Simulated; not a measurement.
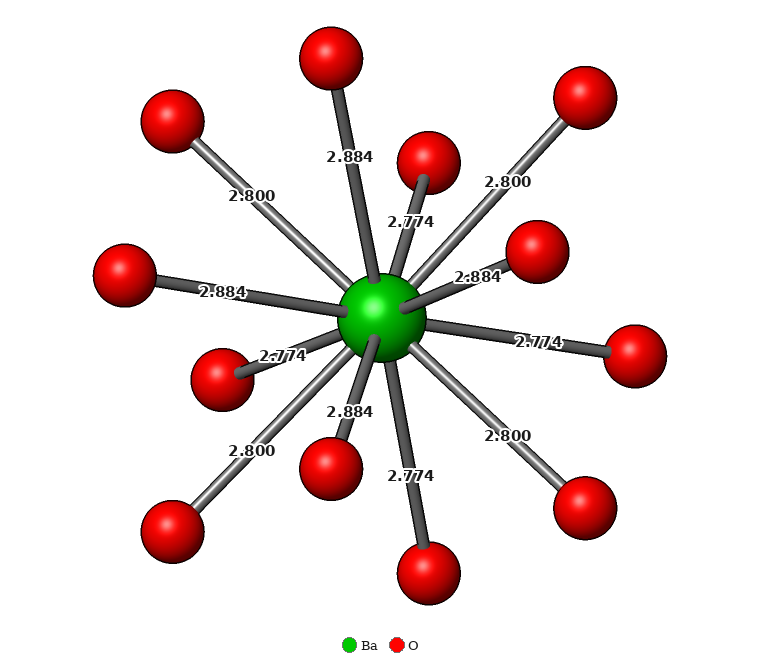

The surroundings of site Ba1 (at 0.500, 0.500, 0.583) in BaTiO3 (P4mm, No. 99), with bond lengths in Å.

Source of the atomic positions: the geometry relaxed with DFT PBEsol, scalar-relativistic, plane waves, PAW.

```
Ba Ti O
1.0
     3.95549    0.00000    0.00000
     0.00000    3.95549    0.00000
     0.00000    0.00000    4.04404
Ba Ti O
1 1 3
Direct
  0.50000 0.50000 0.58252
  0.00000 0.00000 0.09773
  0.00000 0.50000 0.06348
  0.50000 0.00000 0.06348
  0.00000 0.00000 0.55279
```

Bond valence s = exp((R0 − d)/b), R0 fitted to published crystal structures with b = 0.37 Å; R0 in Å: Ba2+–O 2.279.

### Calculate the bond-valence sum of Ba1 from the bonds drawn.

4 × 0.262 + 4 × 0.245 + 4 × 0.195 = 2.81 v.u., against a formal valence of 2: overbonded (bonds short for this ion) by 0.81.

Further R0 (Å): Ti4+–O 1.801.

### And over the whole structure?

```
site              x, y, z  formal valence  bond-valence sum  difference
 Ba1  0.500, 0.500, 0.583              +2              2.83        0.83
 Ti1  0.000, 0.000, 0.098              +4              3.70       -0.30
  O1  0.000, 0.500, 0.063              −2              2.15        0.15
  O2  0.000, 0.000, 0.553              −2              2.23        0.23
```

These sums include all anions within 5 Å. The global instability index (root mean square of the differences over all atoms) is 0.42 v.u.: above 0.2, which by the usual rule of thumb marks a strained structure, or a parameter that doesn't suit the bond.

Time and hardware: a run of the PBEsol cell relaxation behind this (5 atoms in its input) took 97 s of wall time on one thread of Intel Xeon 6975P-C (Granite Rapids), with a peak memory of 0.51 GiB. Command: `dft run input.yaml --threads 1 --pin off --max-ram 2560MiB --backend cpu --events-out ev --progress --plain --runs-dir out`. The host was shared, so the time is rough. The program was a development build.
